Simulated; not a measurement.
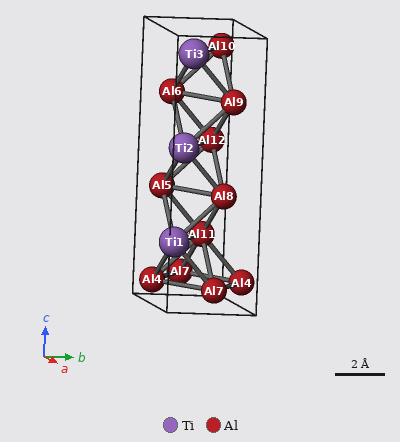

Fig. 1: The structure (ball-and-stick view of the cell of the calculation, seen slightly off an axis; atoms are numbered from 1 in the order of the input). An atom can appear more than once, as a periodic image. Near neighbours in the periodic cell (some may lie outside the picture): Ti has 12 Al at 2.79 Å; Ti has 10 Al at 2.46 to 2.79 Å; Al has 7 Al at 2.46 to 2.79 Å and 3 Ti at 2.46 to 2.79 Å; Al has 8 Al at 2.79 Å and 4 Ti at 2.79 Å; Al has 6 Al at 2.46 to 2.79 Å and 4 Ti at 2.79 Å.

Single-point calculation, with input and output: TiAl$_{3}$

System: TiAl$_{3}$ (Cm, 12 atoms in the cell).
Method: DFT PBEsol, scalar-relativistic, plane waves, PAW, no spin polarisation.

The structure derives from a Materials Project entry. It belongs to a series of runs on one base structure; here: the crystal above the cut slid by 0.3333 of the vector 1 a1 + -1 a2 (5.584 Å). Figures and captions count atoms from 1; the log counts them from 0 in places.

### What the program printed
```
Engine: dft, aarch64-unknown-linux-gnu
Pseudopotentials: kind: paw
Pseudopotential: Ti, paw, valence charge 12, recommended cutoff 420 eV (normal), Ti.paw
Pseudopotential: Al, paw, valence charge 3, recommended cutoff 420 eV (normal), Al.paw
Functional definition: PBEsol
  exchange = pbesol_x
  correlation = pbesol_c
Crystal: 12 atoms, lattice volume = 184.657 Å³
Basis set: ecut = 420 eV, 3633 PW (Γ), exchange–correlation on 54×54×162 points (8 copies of the dense FFT grid, shifted against one another)
Bands: 44, of which v1, the nominal top of the filled ones, is band 32 counted from 1 (31 counted from 0)
Symmetry: 2 space group operations
Space group: Cm (ITA 8), of the structure as read, at distance tolerance 5.7e-5 Å
k-points: 164 of 576 (time reversal used)
Non-local potential: Ti, projectors of the file, l = 0: 3, l = 1: 2, l = 2: 3, l = 3: 1
Non-local potential: Al, projectors of the file, l = 0: 2, l = 1: 2, l = 2: 1
PAW form: soft (Blöchl's): semilocal exchange-correlation on the pseudo side does not see the compensation charge
PAW frozen core: Ti, regenerated for the run's functional, and the local potential with it (the file was generated under x = pbe(κ = 0.804, μ = 0.2195149727645171), c = pbe(β = 0.06672455060314922))
PAW frozen core: Al, regenerated for the run's functional, and the local potential with it (the file was generated under x = pbe(κ = 0.804, μ = 0.2195149727645171), c = pbe(β = 0.06672455060314922))
PAW one-centre angular grid: Ti, 590 points (default); XC on 64 Gauss nodes
PAW one-centre angular grid: Al, 110 points (default); XC on 64 Gauss nodes
Initial density: superposition of atomic densities (neutral atoms: chi_scale 0, normalization atom), corrected by the library's trained network
Initial wavefunctions: pseudopotential atomic-orbital guess
Functional: x = pbesol(κ = 0.804, μ = 0.12345679012345678), c = pbesol(β = 0.046)
SCF iter   1: F=—  HF=-12145.853115 eV  |F-HF|=—  |Δ(HF+E_count)|=         —  Δρ=6.63e-3  dr2=6.28e-1  ethr=1.77e-3  ⟨swp⟩=7.1  Hψ=34599  notcnv=0
preconditioner: auto → Kerker (q_TF=auto, 2.281 Å⁻¹)  [metal: Δε(μ)=0.003 eV  Ē_g=5.378 eV  σ=0.150 eV  W_gap=0.01  n_scr=38 (ndim 8)  ℏωp=17.1 eV  f_vac=0.000  D(μ)=5.51/eV (n_scr^D=42)]
SCF iter   2: F=—  HF=-12145.832163 eV  |F-HF|=—  |Δ(HF+E_count)|=   2.10e-2  Δρ=3.42e-3  dr2=2.16e-1  ethr=9.97e-4  ⟨swp⟩=1.0  Hψ=8528  notcnv=0
SCF iter   3: F=—  HF=-12145.820775 eV  |F-HF|=—  |Δ(HF+E_count)|=   1.14e-2  Δρ=6.90e-4  dr2=3.06e-3  ethr=3.42e-4  ⟨swp⟩=1.2  Hψ=6680  notcnv=0
SCF iter   4: F=—  HF=-12145.820399 eV  |F-HF|=—  |Δ(HF+E_count)|=   3.76e-4  Δρ=2.32e-4  dr2=2.33e-4  ethr=4.86e-6  ⟨swp⟩=2.0  Hψ=8281  notcnv=0
SCF iter   5: F=—  HF=-12145.820366 eV  |F-HF|=—  |Δ(HF+E_count)|=   3.28e-5  Δρ=5.06e-5  dr2=1.07e-5  ethr=3.70e-7  ⟨swp⟩=2.7  Hψ=11142  notcnv=0
SCF iter   6: F=—  HF=-12145.820342 eV  |F-HF|=—  |Δ(HF+E_count)|=   2.37e-5  Δρ=1.71e-5  dr2=9.35e-7  ethr=1.69e-8  ⟨swp⟩=2.2  Hψ=9455  notcnv=0  defer=161
SCF iter   7: F=-12145.820342 eV  HF=-12145.820342 eV  |F-HF|=9.58e-9  |Δ(HF+E_count)|=   1.48e-7  Δρ=2.48e-6  dr2=1.27e-8  ethr=1.59e-10  ⟨swp⟩=14.1  Hψ=46467  notcnv=0
SCF 1 converged in 7 iterations: F = -12145.820342 eV  dr2 = 1.27e-8
  greatest PAW one-centre occupation: 0.999 electrons in one spin orbital (limit 2), on the Ti atom at site 0 (counted from 0), in its partial waves of l = 0
```

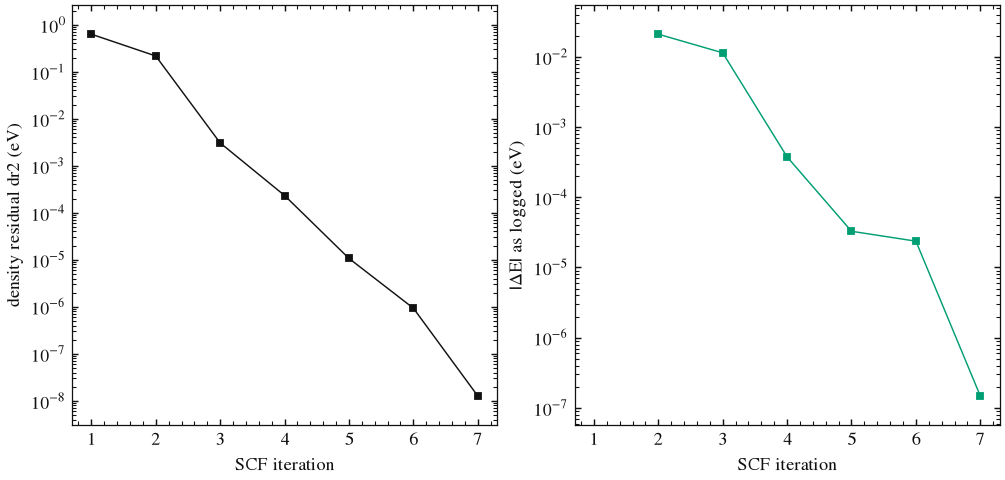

Fig. 2: Convergence of the self-consistent field: density residual dr2 and size of the energy change against the SCF iteration. The residual falls at every step.

```
SCF converged after 7 iterations
Free energy (F): -12145.820342 eV
Harris-Foulkes:  -12145.820342 eV  (|F-HF|=9.58e-9)
Internal energy: -12145.754139 eV  (E = F + TS)
E sigma→0 (E₀):  -12145.787240 eV
Entropy (-TS):   -0.066203 eV (-5.517 meV/atom)
Fermi energy:    10.257315 eV
--- Per-component energies (eV) ---
  E_band       = -437.169746
  E_kinetic    = 1040.649436
  E_local      = -3553.377099  (includes V_loc(G=0)·N_el)
  E_nonlocal   = 128.234115
  E_hartree    = 1566.753867
  E_xc         = -651.599316
  E_vxc        = -635.791297  (∫ρ·V_xc dr)
  E_paw        = -7165.181721  (= ΣΔE_a)
  E_vpaw       = -550.389310  (= ΣTr[D̂ρ^β])
  E_aug_tail   = 0.000317  (compensation charges beyond the density's cutoff)
  E_ewald      = -3511.824141
  E_core_change = 0.590404  (= ΣΔE_core)
  E_smearing   = -0.066203  (= −TS)
  E_closure    = 0.000000  (closes the sum)
  Σ components = -12145.820342   (vs F -12145.820342, Δ=0.00e0)
--- Forces (eV/Å), atoms counted from 1 ---
  atom   1  Ti     1.18185183    -0.21128799     0.21128799
  atom   2  Ti     0.00222594    -0.00658004     0.00658004
  atom   3  Ti    -3.32260709     0.92768399    -0.92768399
  atom   4  Al     1.81679107    -0.53494122     0.59306060
  atom   5  Al    -0.02409619     0.02626165     0.01589142
  atom   6  Al     0.09534404    -0.07541071    -0.03908263
  atom   7  Al     1.81679107    -0.59306060     0.53494122
  atom   8  Al    -0.02409619    -0.01589142    -0.02626165
  atom   9  Al     0.09534404     0.03908263     0.07541071
  atom  10  Al    -1.38388387     0.40141691    -0.40141691
  atom  11  Al    -0.23075067     0.05870833    -0.05870833
  atom  12  Al    -0.02291834    -0.01597687     0.01597687
  max |Σ_I F_I| component: 4.66e-6 eV/Å
--- Stress (GPa, compression-positive) ---
       10.162536      -2.103697       2.103697
       -2.103697       0.173076       0.489498
        2.103697       0.489498       0.173076
  P = ⅓ Tr σ = 3.5029 GPa (35.029 kbar)
--- Band table (eV; the first three rows and the last of 164) ---
  k-point 0: bands = ["-46.4254", "-46.2363", "-46.0972", "-22.8550", "-22.8345", "-22.8317", "-22.6740", "-22.6606", "-22.6165", "-22.5898", "-22.5199", "-22.4860", "-0.4131", "0.6070", "0.7435", "3.7881", "3.7985", "7.3454", "7.3862", "7.6725", "8.0895", "8.0927", "8.1026", "8.1250", "8.1725", "8.1808", "8.6843", "8.8785", "9.7306", "9.9532", "10.4342", "10.5159", "10.5631", "10.6191", "10.6459", "10.7386", "10.7972", "10.9148", "11.0251", "11.6196", "12.0655", "12.1834", "12.7351", "13.3222"]
  k-point 1: bands = ["-46.4254", "-46.2363", "-46.0972", "-22.8550", "-22.8345", "-22.8317", "-22.6740", "-22.6606", "-22.6165", "-22.5898", "-22.5199", "-22.4860", "-0.3513", "0.2238", "1.2285", "2.9286", "4.7582", "6.7452", "7.3575", "7.7452", "8.0680", "8.1032", "8.1051", "8.1747", "8.1750", "8.3384", "8.7996", "8.8580", "9.6505", "9.9758", "10.3616", "10.5176", "10.6142", "10.6186", "10.7242", "10.7444", "10.8439", "10.9224", "11.0924", "11.5173", "12.1585", "12.2422", "12.6690", "13.1622"]
  k-point 2: bands = ["-46.4254", "-46.2363", "-46.0972", "-22.8550", "-22.8345", "-22.8317", "-22.6740", "-22.6606", "-22.6165", "-22.5898", "-22.5199", "-22.4860", "-0.2319", "-0.0241", "1.6441", "2.4050", "5.7214", "5.8187", "7.3352", "7.8381", "8.0008", "8.1020", "8.1065", "8.1718", "8.1763", "8.4179", "8.8387", "8.9402", "9.6291", "9.9976", "10.2497", "10.5186", "10.5902", "10.6117", "10.7114", "10.7865", "10.9229", "10.9253", "11.1865", "11.7212", "11.9309", "12.3498", "12.6867", "12.9098"]
  k-point 163: bands = ["-46.4238", "-46.2347", "-46.0957", "-22.8624", "-22.8496", "-22.8408", "-22.6918", "-22.6785", "-22.6125", "-22.6069", "-22.5376", "-22.4820", "3.2019", "3.5616", "4.3209", "4.3741", "4.4823", "4.5727", "4.8619", "5.2615", "5.3094", "5.5625", "5.5976", "6.4304", "6.5913", "6.9286", "7.4474", "7.9903", "8.4025", "8.5534", "8.5943", "9.1536", "10.0419", "10.9332", "11.1423", "11.3672", "11.4518", "11.4653", "11.6197", "11.7590", "11.8125", "12.7667", "12.9922", "13.2219"]
```

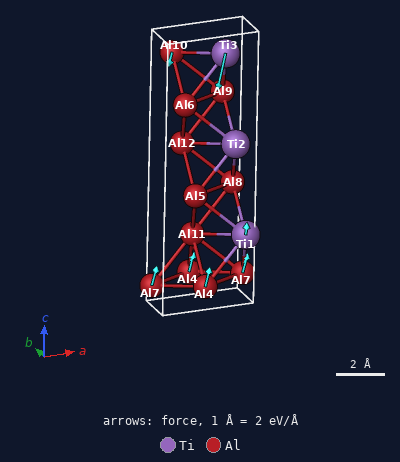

Fig. 3: Forces on the atoms as teal arrows (ball-and-stick view of the cell of the calculation, seen slightly off an axis; atoms are numbered from 1 in the order of the input); the smallest are left out. The largest act on Ti3 (3.57 eV/Å); Al4, Al7 (1.98 eV/Å); Al10 (1.50 eV/Å); Ti1 (1.22 eV/Å). The geometry is not a stationary point of this energy.

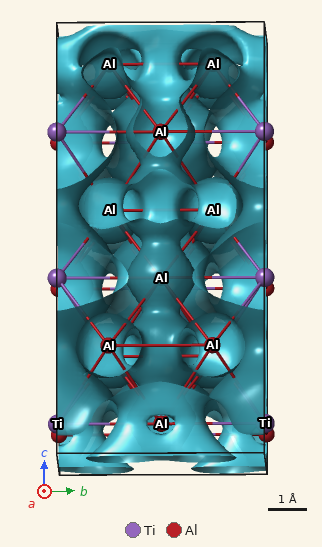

Fig. 4: Isosurface of the ELF at 0.55 (cyan), seen at an oblique angle. Only the valence region is drawn (cores and ρ < 0.01 e/Å³ removed). Sticks mark near contacts. The outline is the cell set on symmetry axes. Along the contacts the grid gives the following. Al–Al (2.46 Å): the ELF peaks at about 0.80 between the atoms, which marks a shared electron pair. Ti–Al (2.46 Å): the ELF peaks at about 0.70 between the atoms. The plotted fields are those of the smooth pseudo-waves, so they aren't physical inside the PAW spheres.

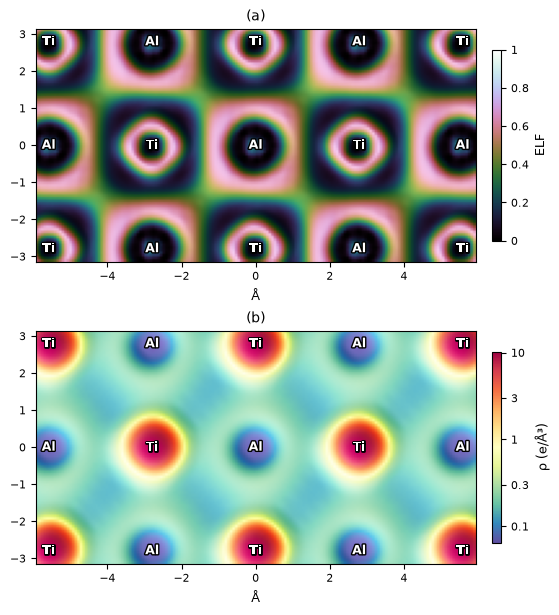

Fig. 5: (a) electron localisation function; (b) valence charge density (pseudo) on the (001) plane of the conventional cell. The section cuts through Ti and Al sites. Ti–Al (2.79 Å): the density is about 0.21 e/Å³ at the midpoint; the ELF is about 0.40 at the midpoint (nearly free electrons, as in a simple metal). Away from the nuclei the density in this plane falls to 0.13 e/Å³ at its lowest. The strong features right at Ti lie inside the PAW spheres (semicore, d or f shells) and say nothing about bonding.

This output came from the following input.

### The input
```yaml
crystal:
  lattice:
    - [0.0, -3.9483448101, 0.0]
    - [0.0, 0.0, -3.9483448101]
    - [11.8450344303, -1.3159833252, 1.3159833252]
  atoms:
    - { symbol: Ti, position: [-0.083319445, 1.083319445, 0.2499833333] }
    - { symbol: Ti, position: [-0.194419445, 1.194419445, 0.5833166667] }
    - { symbol: Ti, position: [-0.305519445, 1.305519445, 0.91665] }
    - { symbol: Al, position: [0.472230555, 0.027769445, 0.0833166667] }
    - { symbol: Al, position: [0.361130555, 0.138869445, 0.41665] }
    - { symbol: Al, position: [0.250030555, 0.249969445, 0.7499833333] }
    - { symbol: Al, position: [-0.027769445, 0.527769445, 0.0833166667] }
    - { symbol: Al, position: [-0.138869445, 0.638869445, 0.41665] }
    - { symbol: Al, position: [-0.249969445, 0.749969445, 0.7499833333] }
    - { symbol: Al, position: [0.194480555, 0.805519445, 0.91665] }
    - { symbol: Al, position: [0.416680555, 0.583319445, 0.2499833333] }
    - { symbol: Al, position: [0.305580555, 0.694419445, 0.5833166667] }
basis:
  ecutwfc: 420
kpoints:
  mp_grid: { grid: [12, 12, 4] }
hamiltonian:
  xc: pbesol
scf:
  occupations: { method: gaussian, width: 0.15 }
output:
  forces: true
  stress: true
  eigenvalues: true
  write_density: true
  write_potential: true
  elf: true
  volumetric_format: npy
```

Launch command:
```bash
dft run input.yaml --threads 2 --pin off --max-ram 5120MiB --backend cpu --events-out ev --progress --plain --runs-dir out
```

### Summary

| quantity | value |
| --- | --- |
| outcome | converged |
| space group (tolerance 0.01 Å) | Cm (8) |
| electrons treated | 63 |
| free energy | −12145.8203 eV |
| Fermi energy | 10.257 eV |
| gap on the k-point mesh | none (metallic) |
| pressure | 3.50 GPa |
| largest force (length of the vector) | 3.572 eV/Å |
| hardware | 2 threads of Arm Neoverse V1, 24 GiB of memory available, shared host |
| wall time | 97 s (CPU time 3.2 min) |
| peak memory | 1.1 GiB |
